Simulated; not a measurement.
## Energy of Hf3Ge along a strain of the cell

System: Hf3Ge (I4/mmm, 4 atoms in the cell).
Method: Kohn-Sham DFT of a periodic cell, PBEsol, all-electron LAPW, scalar-relativistic, no spin polarisation.

The 5 runs differ only in the geometry, by a strain of the cell at fixed fractional positions. Against run 3, the strain is εzz = η. The structure derives from a Materials Project entry.

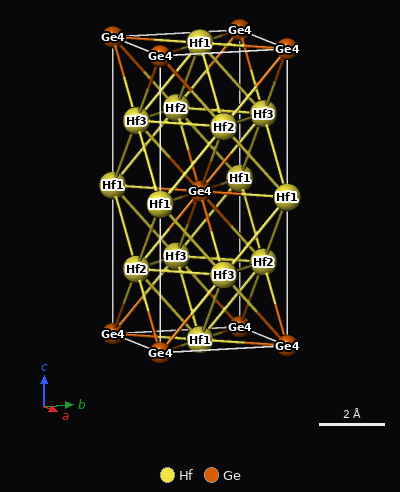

Figure 1. The structure of run 3 (ball-and-stick view of the cell 2 times as large as that of the calculation, set on its symmetry axes, seen slightly off an axis; atoms are numbered from 1 in the order of the input). An atom can appear more than once, as a periodic image.

## Input of run 3
```yaml
crystal:
  lattice:
    - [-2.093974, 2.093974, 4.63807]
    - [2.093974, -2.093974, 4.63807]
    - [2.093974, 2.093974, -4.63807]
  atoms:
    - { symbol: Hf, position: [0.5, 0.5, 0.0] }
    - { symbol: Hf, position: [0.25, 0.75, 0.5] }
    - { symbol: Hf, position: [0.75, 0.25, 0.5] }
    - { symbol: Ge, position: [0.0, 0.0, 0.0] }
kpoints:
  mp_grid: { grid: [9, 9, 9] }
scf:
  occupations: { method: fermi_dirac, width: 0.05 }
hamiltonian:
  xc: pbesol
  pseudopotentials: { kind: all_electron, lapw: { basis_error: 0.002 } }
output:
  forces: true
  stress: true
  eigenvalues: true
```

Command:
```bash
dft run input.yaml --threads 2 --pin off --max-ram 8192MiB --backend cpu --events-out ev --progress --plain --runs-dir out
```

Run 2 differs from it as follows:
```diff
-    - [-2.093974, 2.093974, 4.63807]
-    - [2.093974, -2.093974, 4.63807]
-    - [2.093974, 2.093974, -4.63807]
+    - [-2.093974, 2.093974, 4.5453086]
+    - [2.093974, -2.093974, 4.5453086]
+    - [2.093974, 2.093974, -4.5453086]
```

## Results, with one run withheld

| run | strain parameter η (%) | free energy per atom, from the lowest run given (meV) | pressure (GPa) |
| --- | --- | --- | --- |
| 1 | −4.0000 | 0.00 | −0.16 |
| 2 | −2.0000 | ? | ? |
| 3 | 0.0000 | 2.07 | −4.61 |
| 4 | 2.0000 | 17.92 | −6.52 |
| 5 | 4.0000 | 42.76 | −8.23 |

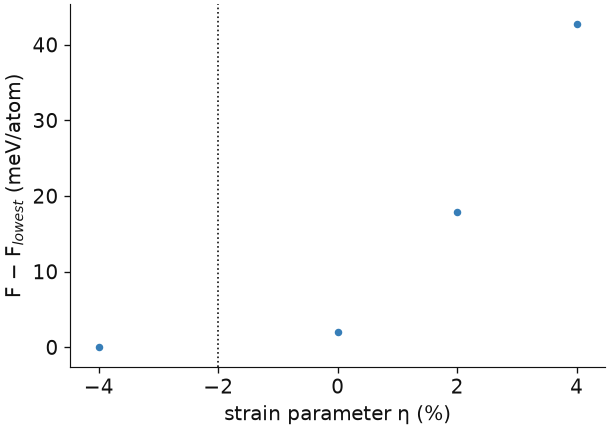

Figure 2. Free energy per atom of the runs given; the dotted line marks run 2.

Estimate the energy of run 2 from the others.

A quadratic polynomial in the coordinate, fitted to the 4 runs given, misses them by at most 0.19 meV per atom. With x = η − 0.5000, it reads F = 5.1935 + 6.5564 x + 1.1993 x² (meV per atom). At run 2 it gives −3.70 meV per atom, and the run itself gives −4.14. The fit has its minimum at η = −2.2334 %.

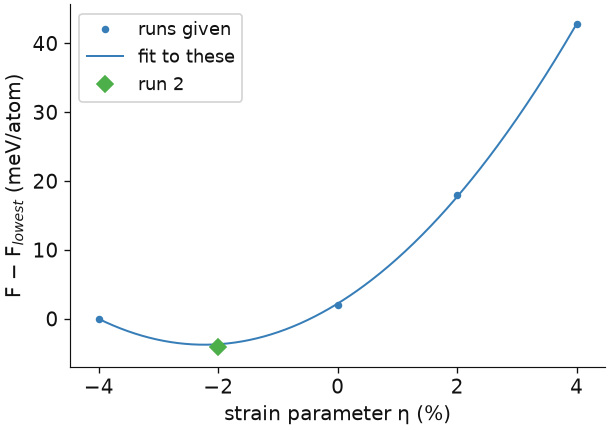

Figure 3. The fit and the withheld run.

## Output, shortened to warnings, some set-up lines, iterations and results (run 2)
```
Basis set: ecut = 226.82390942478196 eV, 607 PW (Γ), FFT grids on a1+a3, a2+a3, a3, exchange–correlation at level 2
Symmetry: 16 space group operations
k-points: 75 of 729
Initial density: superposition of atomic densities (chi_scale 0.1, normalization cell, long waves kept (reshape's long-wave potential 0.00 eV rms))
[...]
SCF iter   1: F=—  HF=-1287457.375488 eV  |F-HF|=—  |Δ(HF+E_count)|=         —  Δρ=2.70e-2  dr2=9.03e-1  ethr=6.94e-4  ⟨swp⟩=2.0  Hψ=36001  notcnv=0
SCF iter   2: F=—  HF=-1287456.971816 eV  |F-HF|=—  |Δ(HF+E_count)|=   4.04e-1  Δρ=1.72e-2  dr2=3.90e-1  ethr=6.94e-4  ⟨swp⟩=2.0  Hψ=18593  notcnv=0
SCF iter   3: F=—  HF=-1287456.883118 eV  |F-HF|=—  |Δ(HF+E_count)|=   8.87e-2  Δρ=1.20e-2  dr2=1.94e-1  ethr=3.00e-4  ⟨swp⟩=2.0  Hψ=17625  notcnv=0
SCF iter   4: F=—  HF=-1287456.820546 eV  |F-HF|=—  |Δ(HF+E_count)|=   6.26e-2  Δρ=5.68e-3  dr2=4.79e-2  ethr=1.49e-4  ⟨swp⟩=2.0  Hψ=17339  notcnv=0
SCF iter   5: F=—  HF=-1287456.814697 eV  |F-HF|=—  |Δ(HF+E_count)|=         —  Δρ=2.07e-3  dr2=6.02e-3  ethr=3.68e-5  ⟨swp⟩=2.0  Hψ=17792  notcnv=0
SCF iter   6: F=—  HF=-1287456.810350 eV  |F-HF|=—  |Δ(HF+E_count)|=   4.35e-3  Δρ=9.08e-4  dr2=8.05e-4  ethr=4.63e-6  ⟨swp⟩=2.1  Hψ=17722  notcnv=0
SCF iter   7: F=—  HF=-1287456.810298 eV  |F-HF|=—  |Δ(HF+E_count)|=   5.23e-5  Δρ=4.48e-4  dr2=2.57e-4  ethr=6.19e-7  ⟨swp⟩=2.0  Hψ=17716  notcnv=0
SCF iter   8: F=—  HF=-1287456.810310 eV  |F-HF|=—  |Δ(HF+E_count)|=   1.23e-5  Δρ=2.34e-4  dr2=1.21e-4  ethr=1.98e-7  ⟨swp⟩=2.0  Hψ=17716  notcnv=0
SCF iter   9: F=—  HF=-1287456.810284 eV  |F-HF|=—  |Δ(HF+E_count)|=   2.61e-5  Δρ=1.09e-4  dr2=2.70e-5  ethr=9.34e-8  ⟨swp⟩=2.0  Hψ=17716  notcnv=0
SCF iter  10: F=—  HF=-1287456.810273 eV  |F-HF|=—  |Δ(HF+E_count)|=   1.09e-5  Δρ=5.75e-5  dr2=6.35e-6  ethr=2.08e-8  ⟨swp⟩=2.0  Hψ=17716  notcnv=0
SCF iter  11: F=—  HF=-1287456.810271 eV  |F-HF|=—  |Δ(HF+E_count)|=   2.25e-6  Δρ=3.32e-5  dr2=1.39e-6  ethr=4.88e-9  ⟨swp⟩=2.0  Hψ=17716  notcnv=0
SCF iter  12: F=—  HF=-1287456.810271 eV  |F-HF|=—  |Δ(HF+E_count)|=   2.85e-7  Δρ=9.54e-6  dr2=1.35e-7  ethr=1.04e-10  ⟨swp⟩=2.0  Hψ=29732  notcnv=0
SCF iter  13: F=-1287456.810271 eV  HF=-1287456.810271 eV  |F-HF|=7.22e-9  |Δ(HF+E_count)|=   4.59e-7  Δρ=5.43e-6  dr2=2.57e-8  ethr=1.04e-10  ⟨swp⟩=2.0  Hψ=17716  notcnv=0
SCF 1 converged in 13 iterations: F = -1287456.810271 eV  dr2 = 2.57e-8
SCF converged after 13 iterations
Free energy (F): -1287456.810271 eV
Harris-Foulkes:  -1287456.810271 eV  (|F-HF|=7.22e-9)
Internal energy: -1287456.789720 eV  (E = F + TS)
E sigma→0 (E₀):  -1287456.799995 eV
Entropy (-TS):   -0.020551 eV (-5.138 meV/atom)
Fermi energy:    20.070442 eV
--- Per-component energies (eV) ---
  E_band       = -6117.975776
  E_kinetic    = 1427169.521881
  E_xc         = -27002.532044
  E_electrostatic = -2687623.779557  (all electrons and nuclei)
  E_smearing   = -0.020551  (= −TS)
  E_closure    = 0.000000  (closes the sum)
  E_atoms      = -1287427.032658  (free atoms, spherical and without spin; not in F)
  Σ components = -1287456.810271   (vs F -1287456.810271, Δ=0.00e0)
  Basis errors (estimates in eV, not in F): energy 3.9e-4 per atom: plane waves 3.2e-4 (1.7e-4 summed), levels above the bands 4.6e-66, relativity 8.2e-8, radial functions 7.5e-5, core shells 9.5e-7; eigenvalues (radial functions only) 2.3e-6; not estimated: angular momenta, meshes, grids; target …
--- Forces (eV/Å), atoms counted from 1 ---
  atom   1  Hf    -0.00000000     0.00000000     0.00000000
  atom   2  Hf     0.00000000     0.00000000     0.00000000
  atom   3  Hf     0.00000000    -0.00000000     0.00000000
  atom   4  Ge     0.00000000    -0.00000000     0.00000000
  max |Σ_I F_I| component: 6.94e-18 eV/Å
--- Stress (GPa, compression-positive) ---
       -3.512802       0.000000      -0.000000
        0.000000      -3.512802      -0.000000
       -0.000000      -0.000000      -0.426553
  P = ⅓ Tr σ = -2.4841 GPa (-24.841 kbar)
```

Notes: Spin–orbit coupling is left out, which matters for Hf.

Cost: 5 timed runs behind this (PBEsol single point; inputs of 4 atoms) took 72 to 82 s of wall time each (median 78 s), on 2 threads of Arm Neoverse V1. The hosts were shared, and the program was a development build.
